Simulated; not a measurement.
**Run report: Si$_{4}$C$_{4}$Cl, geometry relaxation (part 1 of 3)**

Si$_{4}$C$_{4}$Cl (slab, 9 atoms in the cell), computed with DFT PBE, scalar-relativistic, plane waves, PAW, PAW set soft_1, spin-polarised.

The structure derives from an entry of the Crystallography Open Database. The input holds or restrains some coordinates. Forces given for the steps count only the free coordinates. Figures and captions count atoms from 1; the log counts them from 0 in places.

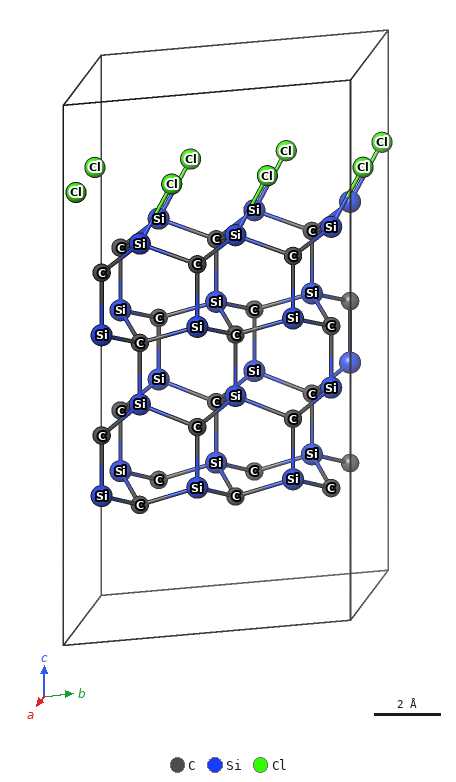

Figure 1. The starting structure (ball-and-stick view of the 2 × 3 repeat of the cell, with the vacuum cut short, seen slightly off an axis). An atom can appear more than once, as a periodic image.

**The input**
```yaml
crystal:
  lattice:
    - [3.0920147208, 0.0, 0.0]
    - [-1.5460073604, 2.6777632971, 0.0]
    - [0.0, 0.0, 23.7337106667]
  atoms:
    - { symbol: C, position: [0.3333333333, 0.6666666667, 0.1685366463] }
    - { symbol: Si, position: [0.6666666667, 0.3333333333, 0.1950728568] }
    - { symbol: C, position: [0.6666666667, 0.3333333333, 0.2754272413] }
    - { symbol: Si, position: [0.3333333333, 0.6666666667, 0.3019634518] }
    - { symbol: C, position: [0.3333333333, 0.6666666667, 0.3835926047] }
    - { symbol: Si, position: [0.6666666667, 0.3333333333, 0.4085741933] }
    - { symbol: C, position: [0.6666666667, 0.3333333333, 0.4915765751] }
    - { symbol: Si, position: [0.3333333333, 0.6666666667, 0.5154571419] }
    - { symbol: Cl, position: [0.3333333333, 1.0, 0.5907882117], spin: 1.0 }
basis:
  ecutwfc: 420
kpoints:
  mp_grid: { grid: [9, 9, 1] }
hamiltonian:
  xc: pbe
  pseudopotentials: { kind: paw, paw: { folder: soft_1 } }
scf:
  occupations: { method: gaussian, width: 0.05 }
output:
  forces: true
  eigenvalues: true
  populations: true
  write_density: true
  write_potential: true
  elf: true
  volumetric_format: npy
magnetization:
  spin_polarized: true
relax:
  adjacent_minimum: "off"
  f_tol: 0.025
  max_steps: 16
  constraints: [{ sites: [0, 1, 2, 3, 4, 5, 6, 7] }, { sites: [8], fix: xy }]
efield:
  axis: 3
  dipole_correction: true
  ramp_width: 0.04
```

Hardware: 1 thread of Intel Xeon (Granite Rapids), 32 GiB of memory available, shared host.

Launch command:
```bash
dft run input.yaml --threads 1 --pin off --max-ram 3072MiB --backend cpu --events-out ev --progress --plain --runs-dir out
```

**What the program printed**
```
Engine: dft, x86_64-unknown-linux-gnu
Pseudopotentials: kind: paw
Pseudopotential: C, paw, valence charge 4, recommended cutoff 420 eV (normal), [file]
Pseudopotential: Si, paw, valence charge 4, recommended cutoff 420 eV (normal), [file]
Pseudopotential: Cl, paw, valence charge 7, recommended cutoff 420 eV (normal), [file]
Functional definition: PBE
  parameter kappa = 0.804
  parameter beta = 0.06672455060314922
  exchange = pbe_x(kappa = kappa, mu = beta*pi^2/3)
  correlation = pbe_c(beta = beta)
Crystal: 9 atoms, lattice volume = 196.508 Å³
Basis set: ecut = 420 eV, 3799 PW (Γ), exchange–correlation on 48×48×320 points (8 copies of the dense FFT grid, shifted against one another)
Bands: 29, of which v1, the nominal top of the filled ones, is band 20 counted from 1 (19 counted from 0)
Symmetry: 1 space group operations
k-points: 41 of 81 (time reversal used)
Non-local potential: C, projectors of the file, l = 0: 2, l = 1: 2, l = 2: 1
Non-local potential: Si, projectors of the file, l = 0: 2, l = 1: 2, l = 2: 1
Non-local potential: Cl, projectors of the file, l = 0: 2, l = 1: 2, l = 2: 1
PAW form: soft (Blöchl's): semilocal exchange-correlation on the pseudo side does not see the compensation charge
PAW one-centre angular grid: C, 110 points (default); XC on 64 Gauss nodes
PAW one-centre angular grid: Si, 110 points (default); XC on 64 Gauss nodes
PAW one-centre angular grid: Cl, 110 points (default); XC on 64 Gauss nodes
Initial density: superposition of atomic densities (neutral atoms: chi_scale 0, normalization atom)
Starting moments: Σ|m| = 1 μB on 1 of 9 sites
Initial wavefunctions: pseudopotential atomic-orbital guess
Functional: x = pbe(κ = 0.804, μ = 0.2195149727645171), c = pbe(β = 0.06672455060314922)
SCF iter   1: F=—  HF=-4633.306512 eV  |F-HF|=—  |Δ(HF+E_count)|=         —  Δρ=5.34e-2 (↑5.34e-2 ↓5.16e-2)  dr2=7.73e1  dr2_m=5.31e-2  M=0.611 μB ∫|m|=0.628 μB  β_m=0.30  ethr=3.10e-3  p=-0.000 e·Å  D=-3.45e-7 V/Å  ΔV_dip=0.00 eV  dr2_dipole=4.22e1  V_vac-E_F(+/−)=8.82/8.82 eV  ⟨swp⟩=11.0  Hψ=17618  notcnv=0  defer=28
efield: sawtooth ramp at fractional position 0.8597 (placed from the atoms, in the widest stretch of the axis that holds none; the zero of the levels goes with the place), width 0.0400; the density the first Hamiltonian is built on has a dipole p = -0.000 e·Å; the dipole correction subtracts the counter field D = -3.45e-7 V/Å, which shifts the + side's vacuum level by +0.00 eV against the − side's; the planar-averaged density in the ramp window peaks in size at 6.4e-7 e/Å³
preconditioner: auto → LDOS  [metal: Δε(μ)=0.034 eV  Ē_g=12.252 eV  σ=0.050 eV  W_gap=0.36  n_scr=14 (ndim 8)  ℏωp=16.5 eV  f_vac=0.433  D(μ)=1.16/eV (n_scr^D=6)]
spin=Collinear: LDOS preconditioning applied to the charge; magnetization (m = ρ↑ − ρ↓) channel mixes plain (no charge-response kernel on spin).
SCF iter   2: F=—  HF=-4660.396225 eV  |F-HF|=—  |Δ(HF+E_count)|=    2.71e1  Δρ=6.80e-2 (↑6.51e-2 ↓6.80e-2)  dr2=1.32e3  dr2_m=1.81e-1  M=0.164 μB ∫|m|=0.175 μB  β_m=0.30  ethr=3.10e-3  p=0.709 e·Å  D=6.53e-1 V/Å  ΔV_dip=-15.50 eV  dr2_dipole=8.25e2  V_vac-E_F(+/−)=0.77/16.27 eV  ⟨swp⟩=9.4  Hψ=9775  notcnv=0  defer=368  κ⁻¹=1.0e0(r=1)
SCF iter   3: F=—  HF=-4628.026111 eV  |F-HF|=—  |Δ(HF+E_count)|=    3.24e1  Δρ=3.05e-2 (↑2.87e-2 ↓3.05e-2)  dr2=8.14e0  dr2_m=9.28e-2  M=0.004 μB ∫|m|=0.081 μB  β_m=0.30  ethr=3.10e-3  p=0.029 e·Å  D=2.72e-2 V/Å  ΔV_dip=-0.64 eV  dr2_dipole=1.24e-1  V_vac-E_F(+/−)=7.45/8.10 eV  ⟨swp⟩=5.6  Hψ=7898  notcnv=0  defer=299  κ⁻¹=1.5e-3(r=2)
SCF iter   4: F=—  HF=-4626.143064 eV  |F-HF|=—  |Δ(HF+E_count)|=    1.88e0  Δρ=1.46e-2 (↑1.41e-2 ↓1.46e-2)  dr2=1.94e0  dr2_m=4.80e-2  M=0.010 μB ∫|m|=0.070 μB  β_m=0.30  ethr=3.10e-3  p=0.025 e·Å  D=2.28e-2 V/Å  ΔV_dip=-0.54 eV  dr2_dipole=6.51e-2  V_vac-E_F(+/−)=6.97/7.51 eV  ⟨swp⟩=3.3  Hψ=5353  notcnv=0  defer=299  κ⁻¹=5.4e-4(r=3)
SCF iter   5: F=—  HF=-4625.833032 eV  |F-HF|=—  |Δ(HF+E_count)|=   3.10e-1  Δρ=8.15e-3 (↑8.15e-3 ↓8.15e-3)  dr2=5.79e-1  dr2_m=2.53e-2  M=0.028 μB ∫|m|=0.070 μB  β_m=0.30  ethr=3.10e-3  p=0.041 e·Å  D=3.78e-2 V/Å  ΔV_dip=-0.90 eV  dr2_dipole=8.02e-2  V_vac-E_F(+/−)=6.12/7.02 eV  ⟨swp⟩=3.9  Hψ=4984  notcnv=0  defer=306  κ⁻¹=1.9e-5(r=4)
SCF iter   6: F=—  HF=-4625.799885 eV  |F-HF|=—  |Δ(HF+E_count)|=   3.31e-2  Δρ=5.77e-3 (↑4.47e-3 ↓5.77e-3)  dr2=2.81e-1  dr2_m=1.42e-2  M=0.070 μB ∫|m|=0.100 μB  β_m=0.30  ethr=1.48e-3  p=0.058 e·Å  D=5.37e-2 V/Å  ΔV_dip=-1.27 eV  dr2_dipole=1.04e-1  V_vac-E_F(+/−)=5.60/6.87 eV  ⟨swp⟩=3.6  Hψ=3322  notcnv=0  defer=304  κ⁻¹=3.6e-6(r=5)
SCF iter   7: F=—  HF=-4625.802790 eV  |F-HF|=—  |Δ(HF+E_count)|=   2.91e-3  Δρ=5.08e-3 (↑3.15e-3 ↓5.08e-3)  dr2=1.94e-1  dr2_m=1.29e-2  M=0.181 μB ∫|m|=0.201 μB  β_m=1.20  ethr=7.19e-4  p=0.061 e·Å  D=5.59e-2 V/Å  ΔV_dip=-1.33 eV  dr2_dipole=8.02e-2  V_vac-E_F(+/−)=5.54/6.87 eV  ⟨swp⟩=2.3  Hψ=3222  notcnv=0  defer=299
Mixer restart at iter 7: flushing history
spin-set hold released at iteration 7 (site moments contracting): the magnetisation degrees of freedom join the quasi-Newton model from the next iteration; the mixer history was flushed
SCF iter   8: F=—  HF=-4625.846584 eV  |F-HF|=—  |Δ(HF+E_count)|=   4.38e-2  Δρ=8.74e-3 (↑6.87e-3 ↓8.74e-3)  dr2=1.08e-1  dr2_m=1.01e-1  M=0.807 μB ∫|m|=0.810 μB  β_m=0.50  ethr=4.97e-4  p=0.051 e·Å  D=4.68e-2 V/Å  ΔV_dip=-1.11 eV  dr2_dipole=3.91e-2  V_vac-E_F(+/−)=5.70/6.81 eV  ⟨swp⟩=1.9  Hψ=2490  notcnv=0  defer=296
density mixer auto → msr1: a metal under ldos (density of states about μ 0.66 of a free-electron gas's, 14 screened modes)
SCF iter   9: F=—  HF=-4625.946352 eV  |F-HF|=—  |Δ(HF+E_count)|=   9.98e-2  Δρ=8.38e-3 (↑6.63e-3 ↓8.38e-3)  dr2=5.91e-2  dr2_m=9.67e-2  M=1.000 μB ∫|m|=1.003 μB  β_m=0.57  ethr=2.77e-4  p=0.035 e·Å  D=3.18e-2 V/Å  ΔV_dip=-0.75 eV  dr2_dipole=1.44e-2  V_vac-E_F(+/−)=5.89/6.65 eV  ⟨swp⟩=3.6  Hψ=3995  notcnv=0  defer=299
SCF iter  10: F=—  HF=-4626.084341 eV  |F-HF|=—  |Δ(HF+E_count)|=   1.38e-1  Δρ=3.83e-3 (↑2.63e-3 ↓3.83e-3)  dr2=8.34e-2  dr2_m=1.52e-2  M=1.000 μB ∫|m|=1.023 μB  β_m=0.24  ethr=1.52e-4  p=0.034 e·Å  D=3.09e-2 V/Å  ΔV_dip=-0.73 eV  dr2_dipole=3.56e-2  V_vac-E_F(+/−)=5.42/6.16 eV  ⟨swp⟩=3.4  Hψ=4868  notcnv=0  defer=298
SCF iter  11: F=—  HF=-4626.097362 eV  |F-HF|=—  |Δ(HF+E_count)|=   1.30e-2  Δρ=1.65e-3 (↑1.61e-3 ↓1.65e-3)  dr2=3.54e-2  dr2_m=2.92e-3  M=1.000 μB ∫|m|=1.043 μB  β_m=0.43  ethr=1.52e-4  p=0.007 e·Å  D=6.64e-3 V/Å  ΔV_dip=-0.16 eV  dr2_dipole=1.33e-2  V_vac-E_F(+/−)=5.80/5.95 eV  ⟨swp⟩=3.8  Hψ=4725  notcnv=0  defer=298
SCF iter  12: F=—  HF=-4625.909929 eV  |F-HF|=—  |Δ(HF+E_count)|=   1.87e-1  Δρ=7.66e-3 (↑7.66e-3 ↓6.46e-3)  dr2=4.09e-2  dr2_m=8.80e-2  M=1.000 μB ∫|m|=1.093 μB  β_m=0.52  ethr=9.08e-5  p=-0.018 e·Å  D=-1.67e-2 V/Å  ΔV_dip=0.40 eV  dr2_dipole=1.25e-2  V_vac-E_F(+/−)=5.65/5.26 eV  ⟨swp⟩=4.5  Hψ=6084  notcnv=0  defer=294  recentre
SCF iter  13: F=—  HF=-4625.934723 eV  |F-HF|=—  |Δ(HF+E_count)|=   2.48e-2  Δρ=7.08e-3 (↑7.08e-3 ↓6.49e-3)  dr2=5.98e-3  dr2_m=8.19e-2  M=1.000 μB ∫|m|=1.092 μB  β_m=0.55  ethr=9.08e-5  p=-0.034 e·Å  D=-3.10e-2 V/Å  ΔV_dip=0.74 eV  dr2_dipole=1.73e-4  V_vac-E_F(+/−)=5.92/5.18 eV  ⟨swp⟩=3.7  Hψ=3664  notcnv=0  defer=297
SCF iter  14: F=—  HF=-4626.061747 eV  |F-HF|=—  |Δ(HF+E_count)|=   1.27e-1  Δρ=3.72e-3 (↑3.72e-3 ↓3.29e-3)  dr2=4.76e-3  dr2_m=2.18e-2  M=1.000 μB ∫|m|=1.062 μB  β_m=0.69  ethr=1.53e-5  p=-0.021 e·Å  D=-1.94e-2 V/Å  ΔV_dip=0.46 eV  dr2_dipole=4.98e-4  V_vac-E_F(+/−)=5.94/5.48 eV  ⟨swp⟩=3.9  Hψ=6292  notcnv=0  defer=304
SCF iter  15: F=—  HF=-4626.091343 eV  |F-HF|=—  |Δ(HF+E_count)|=   2.96e-2  Δρ=1.25e-3 (↑1.25e-3 ↓1.04e-3)  dr2=8.58e-4  dr2_m=2.28e-3  M=1.000 μB ∫|m|=1.046 μB  β_m=0.79  ethr=1.22e-5  p=-0.016 e·Å  D=-1.45e-2 V/Å  ΔV_dip=0.34 eV  dr2_dipole=4.21e-5  V_vac-E_F(+/−)=5.98/5.64 eV  ⟨swp⟩=2.7  Hψ=4366  notcnv=0  defer=303
SCF iter  16: F=—  HF=-4626.094530 eV  |F-HF|=—  |Δ(HF+E_count)|=   3.19e-3  Δρ=2.48e-4 (↑2.02e-4 ↓2.48e-4)  dr2=1.26e-4  dr2_m=7.94e-5  M=1.000 μB ∫|m|=1.038 μB  β_m=0.69  ethr=2.20e-6  p=-0.014 e·Å  D=-1.27e-2 V/Å  ΔV_dip=0.30 eV  dr2_dipole=4.29e-6  V_vac-E_F(+/−)=5.99/5.69 eV  ⟨swp⟩=3.2  Hψ=4809  notcnv=0  defer=303
SCF iter  17: F=—  HF=-4626.094633 eV  |F-HF|=—  |Δ(HF+E_count)|=   1.03e-4  Δρ=6.02e-5 (↑3.00e-5 ↓6.02e-5)  dr2=2.09e-5  dr2_m=2.28e-6  M=1.000 μB ∫|m|=1.039 μB  β_m=0.67  ethr=3.22e-7  p=-0.015 e·Å  D=-1.35e-2 V/Å  ΔV_dip=0.32 eV  dr2_dipole=1.59e-6  V_vac-E_F(+/−)=5.99/5.67 eV  ⟨swp⟩=2.4  Hψ=4035  notcnv=0  defer=300
SCF iter  18: F=—  HF=-4626.094635 eV  |F-HF|=—  |Δ(HF+E_count)|=   1.73e-6  Δρ=2.44e-5 (↑1.66e-5 ↓2.44e-5)  dr2=2.55e-6  dr2_m=5.01e-7  M=1.000 μB ∫|m|=1.039 μB  β_m=0.67  ethr=4.01e-8  p=-0.015 e·Å  D=-1.35e-2 V/Å  ΔV_dip=0.32 eV  dr2_dipole=5.64e-8  V_vac-E_F(+/−)=5.99/5.67 eV  ⟨swp⟩=28.4  Hψ=30502  notcnv=0
SCF iter  19: F=-4626.094637 eV  HF=-4626.094637 eV  |F-HF|=2.00e-7  |Δ(HF+E_count)|=   1.67e-6  Δρ=1.03e-5 (↑9.40e-6 ↓1.03e-5)  dr2=6.27e-7  dr2_m=1.24e-7  M=1.000 μB ∫|m|=1.039 μB  ethr=6.54e-9  p=-0.015 e·Å  D=-1.36e-2 V/Å  ΔV_dip=0.32 eV  dr2_dipole=9.14e-8  V_vac-E_F(+/−)=5.99/5.67 eV  ⟨swp⟩=17.6  Hψ=23221  notcnv=0
SCF 1 converged in 19 iterations: F = -4626.094637 eV  dr2 = 6.27e-7
  greatest PAW one-centre occupation: 0.912 electrons in one spin orbital (limit 2), on the Cl atom at site 8 (counted from 0), in its partial waves of l = 0
relax step   1: F+E_penalty+E_count = -4626.09463668 eV  Δ(F+E_penalty+E_count) = +0.000e0 eV  max|allowed force component| = 2.417e0 eV/Å  Δτ_max = 0.0000 Å  (19 SCF iters, dr2 threshold 1.56e-5 eV, accepted)
Initial density: handed on by an earlier stage of this run
Starting moments: Σ|m| = 1 μB on 1 of 9 sites; this step starts from the density that it was given
Initial wavefunctions: those handed on with the density
iter 1 solved again at ethr=5.70e-4 eV; its pass at ethr=3.10e-3 eV (dr2=2.22e-1 eV) is discarded
```

The PBE relaxation behind this (9 atoms in its input) took 2.9 min of wall time on one thread of Intel Xeon 6975P-C (Granite Rapids). The machine was shared with other jobs. The program was a development build.
